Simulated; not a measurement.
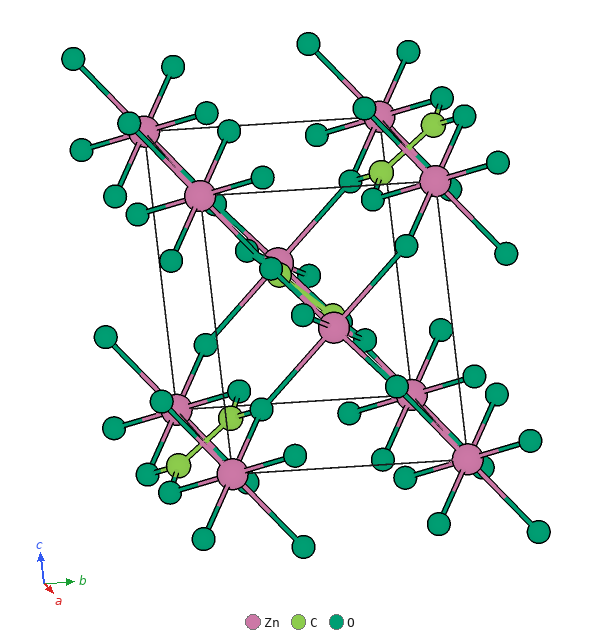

Crystal structure, ball-and-stick style, seen slightly off an axis. The lines enclose the conventional unit cell; boundary atoms appear with their images. Every bond is drawn to its end, so some atoms lie outside the box.

The box has a = 5.38 Å, b = 5.31 Å, c = 6.32 Å, α = 90.00°, β = 119.59°, γ = 90.00°.

Counted as bonded: C–C up to 1.76 Å, C–O up to 1.65 Å, O–Zn up to 2.44 Å (cut-off distances).

The composition is ZnC2O4.

What space-group symmetry does the structure have?

P2_1/c (No. 14), with Zn on 2a, C on 4e, O on 4e and O on 4e.

What coordination do the elements have?

Taking the drawn bonds, one finds coordination numbers of Zn 6, C 3 and O 2 to 3 (mean 2.5).

It goes back to a structure listed in the Materials Project. Earlier steps of the study may have refined or changed the cell and positions. The program was used for an electronic-structure calculation on it.

At this level of theory the cell isn't at rest (stretched, at -6 GPa), so its distances can differ from those at equilibrium, the more so the softer the solid.

Time and hardware: a run of the calculation behind this (14 atoms in its input) needed 55 s (wall time) on one thread of AMD EPYC 9R45 (Zen 5). Launch command: `dft run input.yaml --threads 1 --pin off --max-ram 2560MiB --backend cpu --events-out ev --progress --plain --runs-dir out`. The host was shared with other jobs. The program was a development build.
